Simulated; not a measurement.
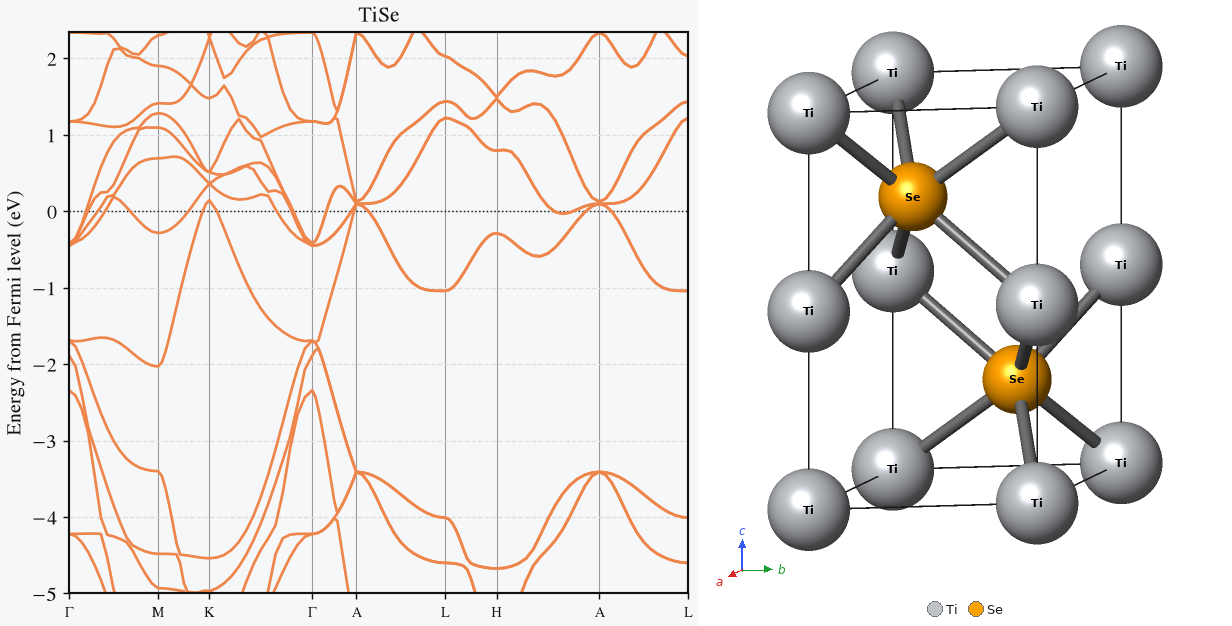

Band structure, beside the structure. Energies are counted from the Fermi level. The path runs straight from each named point to the next.

This input was run:

```
crystal:
  lattice:
    - [3.5589980895, 0.0, 0.0]
    - [-1.7794990448, 3.0821827575, 0.0]
    - [0.0, 0.0, 6.22]
  atoms:
    - { symbol: Ti, position: [0.0, 0.0, 0.0] }
    - { symbol: Ti, position: [0.0, 0.0, 0.5] }
    - { symbol: Se, position: [0.3333333333, 0.6666666667, 0.25] }
    - { symbol: Se, position: [0.6666666667, 0.3333333333, 0.75] }
kpoints:
  mp_grid: { grid: [11, 11, 6] }
  band_path:
    path:
      - [0.0, 0.0, 0.0]
      - [0.5, 0.0, 0.0]
      - [0.3333333333, 0.3333333333, 0.0]
      - [0.0, 0.0, 0.0]
      - [0.0, 0.0, 0.5]
      - [0.5, 0.0, 0.5]
      - [0.3333333333, 0.3333333333, 0.5]
      - [0.0, 0.0, 0.5]
      - [0.5, 0.0, 0.5]
    npoints: 14
scf:
  occupations: { method: fermi_dirac, width: 0.05 }
hamiltonian:
  xc: pbe
  pseudopotentials: { kind: all_electron, lapw: { basis_error: 0.0005 } }
output:
  forces: true
  stress: true
  eigenvalues: true
  populations: true
  dos: { projected: true, de: 0.2, e_range: [-14, 8] }
```

Launched with:
```bash
dft run input.yaml --threads 1 --pin off --max-ram 4096MiB --backend cpu --events-out ev --progress --plain --runs-dir out
```

> Does this material conduct, going by its bands?

A metal: 5 bands cross the Fermi level along this path.

Run time: the run behind this (4 atoms in its input) took 86 s of wall time on one thread of Arm Neoverse V2, with a peak memory of 0.69 GiB. The host was shared, and the program was a development build.
